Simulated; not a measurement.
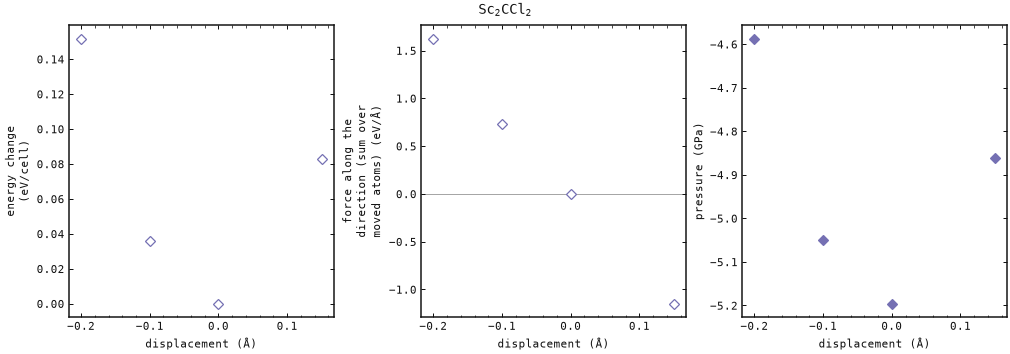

The plot gives the computed energy change, force along the direction (sum over moved atoms) and pressure against displacement for Sc₂CCl₂, space group P-3m1 (No. 164).

Starting cell:
```xyz
5
Lattice="3.4439 0.0000 0.0000 -1.7220 2.9825 0.0000 0.0000 0.0000 10.0712" Properties=species:S:1:pos:R:3 pbc="T T T"
Sc    1.7220    0.9942    6.2657
Sc    0.0000    1.9884    3.8055
C     0.0000    0.0000    5.0356
Cl    1.7220    0.9942    2.1401
Cl    0.0000    1.9884    7.9311
```

Calculation: all atoms of one element of a crystal moved along a line, all else fixed, by plane-wave density functional theory with PAW datasets, free energies less that of the undisturbed cell, pressure positive in compression; scalar-relativistic. Level: LDA, no spin polarisation.

- wave cutoff: 420 eV
- k mesh: 9×9×4
- occupations: Gaussian
- smearing width: 0.05 eV
- k shift: (0, 0, 0) (mesh steps)
- start: as given
- moved element: C
- direction: (0, −0.8504, 0.5261) (Cartesian unit vector)

Question: Is the given structure stable along this path?

Answer: Yes: the energy rises on both sides of the starting structure, which is therefore a minimum along this path.

Question: What does the force along the direction (sum over moved atoms) do across the range?

Answer: It falls from 1.63 eV/Å at displacement −0.20 Å to −1.15 eV/Å at 0.15 Å, and changes sign near 0.00 Å.

Question: What does the pressure do across the range?

Answer: It goes from −4.587 GPa at displacement −0.20 Å to −4.861 GPa at 0.15 Å, not monotonically, with a low of −5.196 GPa at 0.00 Å.

Caveats: odd k mesh can miss points on the zone edge; reference crystal is not relaxed.

Run times: 4 of the runs behind this (LDA single point; inputs of 5 atoms) took 6.4 to 21 s of wall time each, on one thread (processor not recorded). The program was a development build.
